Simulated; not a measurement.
Consider CoO.

The calculation's input:

```
crystal:
  lattice:
    - [-1.508, 1.508, 2.1072475377]
    - [1.508, -1.508, 2.1072475377]
    - [1.508, 1.508, -2.1072475377]
  atoms:
    - { symbol: Co, position: [0.0, 0.0, 0.0], spin: 2.0 }
    - { symbol: O, position: [0.5, 0.5, 0.0] }
hamiltonian:
  xc: pbe
  pseudopotentials: { kind: paw }
magnetization:
  spin_polarized: true
  initial_magnetization: 2.0
  spin_locking: { lock_magnetization: hard }
kpoints:
  mp_grid: { grid: [10, 10, 10] }
scf:
  occupations: { method: fermi_dirac, width: 0.05 }
  lower_state_search: "off"
output:
  forces: true
  stress: true
  eigenvalues: true
  write_density: true
  write_potential: true
  elf: true
  volumetric_format: npy
```

Command:

```sh
dft run input.yaml --threads 2 --pin off --max-ram 5632MiB --backend cpu --events-out ev --progress --plain --runs-dir out
```

Below, planes, directions and counts refer to the conventional cell (a = 3.02 Å, b = 3.02 Å, c = 4.21 Å, α = 90.00°, β = 90.00°, γ = 90.00°).

Space group I4/mmm; computed pressure about −8 GPa in this cell; spin-polarised.

These are results of Kohn-Sham DFT of a periodic cell, PBE, built-in PAW, not measurements.

Predict the valence pseudo-density, electron localisation function and spin density between the atoms.

Answer. Co–O (2.11 Å): the density is about 0.43 e/Å³ at the midpoint; the ELF peaks at about 0.80 in the valence shell of O, 0.6 Å from its nucleus, and is about 0.15 at the midpoint: no shared electron pair shows on this line.
The largest spin moments sit on Co: +1.8 μB (×2) in one cell of 4 atoms, with smaller moments on other sites: O (up to +0.08 μB): parallel main moments, as they must be, since the calculation's own cell holds one magnetic site. The cell of the calculation (2 atoms) carries 2.0 μB of net spin moment.

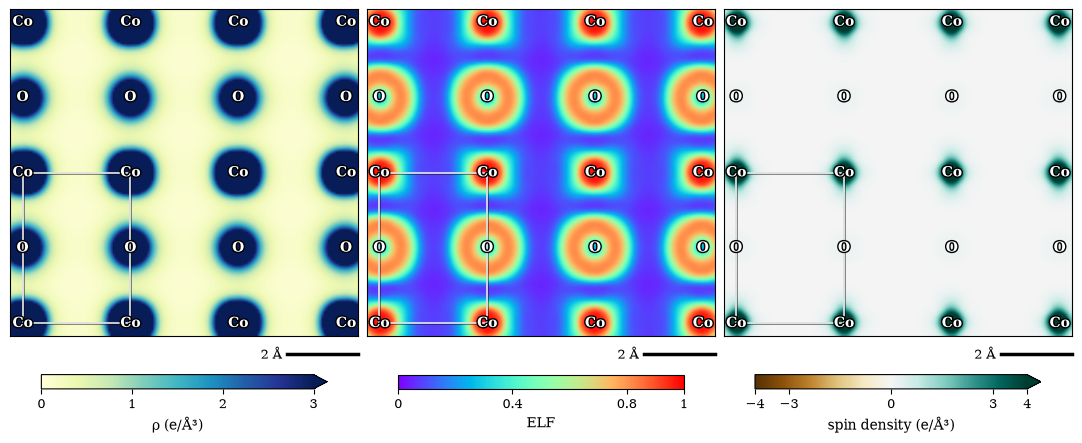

Computed valence pseudo-density, electron localisation function and spin density on the (100) plane of the conventional cell, in this order. 

Core electrons are frozen (PAW), and the valence fields are smoothed inside the atomic spheres.

Cost: the PBE single point behind this (2 atoms in its input) needed 5.1 s on 2 threads of Arm Neoverse V1, with a peak memory of 0.3 GiB. The host was shared with other jobs. The program was a development build.
